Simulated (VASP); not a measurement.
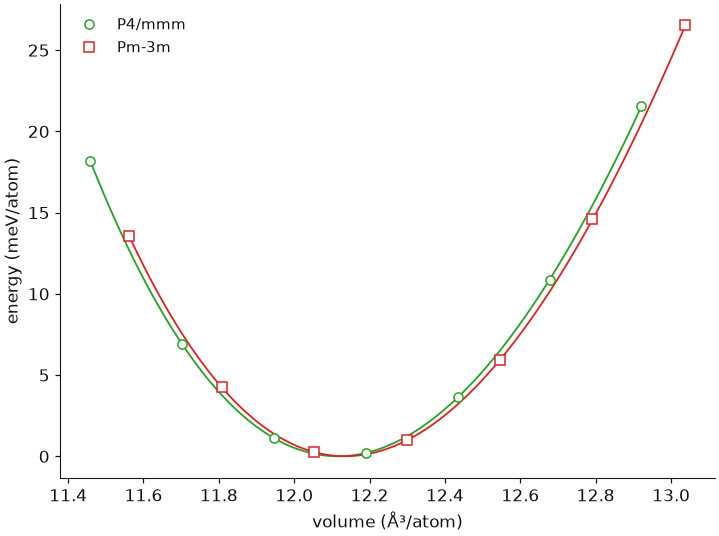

Plotted: energy against volume, with one curve for each structure, for ZnNi. Each energy curve has its own zero, so the curves don't rank the structures.

Calculation (VASP 6.6.1): plane-wave DFT, collinear spins; energies at scaled volumes of the given cell, shape and fractions fixed, counted from the fit's minimum, third-order Birch-Murnaghan fit. Level: PBE, collinear spin.

occupations Fermi–Dirac; smearing width 0.05 eV; potentials VASP PAW PBE potentials, recommended; wave cutoff 520 eV.

Settings that differ: P4/mmm: k mesh 10×10×8; Pm-3m: k mesh 9×9×9.

Give the values behind the plot as a table.

P4/mmm:
```tsv
volume (Å³/atom)	energy (meV/atom)
11.46	18.18
11.70	6.90
11.95	1.12
12.19	0.21
12.43	3.62
12.68	10.87
12.92	21.54
```

Pm-3m:
```tsv
volume (Å³/atom)	energy (meV/atom)
11.56	13.55
11.81	4.24
12.05	0.25
12.30	0.99
12.55	5.93
12.79	14.58
13.04	26.52
```

Note: the atomic fractions, and in a volume scan the shape, are frozen while scaling, which makes layered, chain and framework solids too stiff.

Wall times with 2 atoms in the input: PBE single point (2 runs), 78 to 79 s each; PBE equation of state (14 runs), 53 s to 9.2 min each. They ran on one MPI rank of Intel Xeon Platinum 8488C (Sapphire Rapids). The times give a sense of scale, and aren't a controlled comparison. The hosts were shared, so the times are rough.
